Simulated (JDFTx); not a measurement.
**Energy of Ti along an even scaling of the cell**

System: Ti (P6₃/mmc, 2 atoms in the cell).
Method: Kohn-Sham DFT of a periodic cell, PBEsol, PseudoDojo-SR-PBEsol-0.4.1-standard, no spin polarisation (JDFTx 1.7.0 (patched build)).

The 7 runs differ only in the geometry, by an even scaling of the cell at fixed fractional positions. The structure derives from an entry of the Crystallography Open Database.

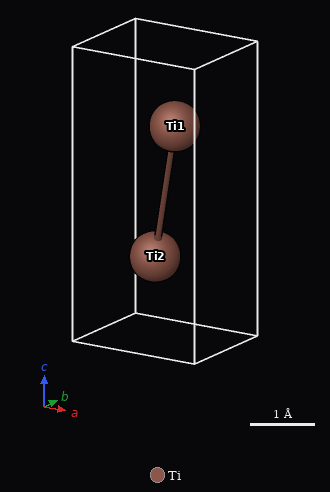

Figure 1. The structure of run 4 (ball-and-stick view of the cell of the calculation, seen slightly off an axis; atoms are numbered from 1 in the order of the input). An atom can appear more than once, as a periodic image.

**Input of run 4**
```
lattice Hexagonal 5.5746920676 8.8439182632
coords-type Lattice
ion Ti     0.6666666667     0.3333333333     0.7500000000 1
ion Ti     0.3333333333     0.6666666667     0.2500000000 1

ion-species pseudo/Ti.upf
elec-cutoff 42 336
elec-ex-corr gga-PBEsol
kpoint-folding 10 10 6
elec-smearing Fermi 0.0018374661
elec-n-bands 18
electronic-SCF nIterations 100 energyDiffThreshold 1e-09
electronic-minimize nIterations 30 energyDiffThreshold 1e-7
forces-output-coords Cartesian

dump-name run.$VAR
dump End Ecomponents EigStats BandEigs Kpoints Forces Stress ElecDensity Dtot KEdensity
```

Command:
```bash
jdftx -c 1 -i Ti.in -o Ti.out
```

Lattice vectors (Å) and fractional positions of run 4:
```
   2.950000    0.000000    0.000000
  -1.475000    2.554775    0.000000
   0.000000    0.000000    4.680000
Ti  0.666667  0.333333  0.750000
Ti  0.333333  0.666667  0.250000
```

Run 5 has the same physical settings and fractional positions; its lattice vectors (Å) are:
```
   2.969537    0.000000    0.000000
  -1.484768    2.571694    0.000000
   0.000000    0.000000    4.710994
```

**Results, with one run withheld**

| run | volume per atom (Å³) | free energy per atom, from the lowest run given (meV) | pressure (GPa) |
| --- | --- | --- | --- |
| 1 | 16.577 | 0.00 | 1.16 |
| 2 | 16.930 | 0.20 | −1.33 |
| 3 | 17.283 | 5.62 | −3.58 |
| 4 | 17.636 | 15.80 | −5.68 |
| 5 | 17.988 | ? | ? |
| 6 | 18.341 | 48.76 | −9.21 |
| 7 | 18.694 | 70.80 | −10.79 |

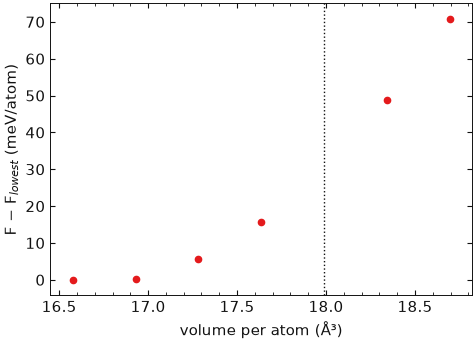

Figure 2. Free energy per atom of the runs given; the dotted line marks run 5.

Estimate the energy of run 5 from the others.

A cubic polynomial in V^(−2/3) (the Birch–Murnaghan form), fitted to the 6 runs given, misses them by at most 0.01 meV per atom. With x = V^(−2/3) − 0.14807 Å⁻², it reads F = 12.941 − 5726.8 x + 6.1049e+05 x² − 9.7782e+05 x³ (meV per atom). At run 5 it gives 30.29 meV per atom, and the run itself gives 30.31. The slope of the fit gives a pressure −dF/dV of −7.51 GPa there, and the run prints −7.52 GPa. The fit has its minimum at 16.740 Å³ per atom, where V d²F/dV² gives 119 GPa. Cell shape and fractional positions are held, so this is the stiffness under even scaling; the relaxed bulk modulus wasn't computed.

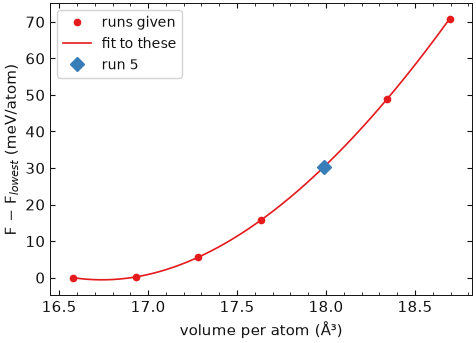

Figure 3. The fit and the withheld run.

**Some lines of the output (run 5)**
```
[...]
unit cell volume = 242.782
     Etot =     -116.5702261453648134
        F =     -116.5709575438961991
	HOMO-LUMO gap: +0.000374
	Optical gap  : +0.005938 at state 54 ( [ +0.300000 +0.300000 +0.333333 ] spin 0 )
```

Timing: 7 timed runs behind this (PBEsol equation of state; inputs of 2 atoms) took 2 to 3.4 min of wall time each (median 3.2 min), on one thread of Intel Xeon Platinum 8488C (Sapphire Rapids). The hosts were shared, so the times are rough.
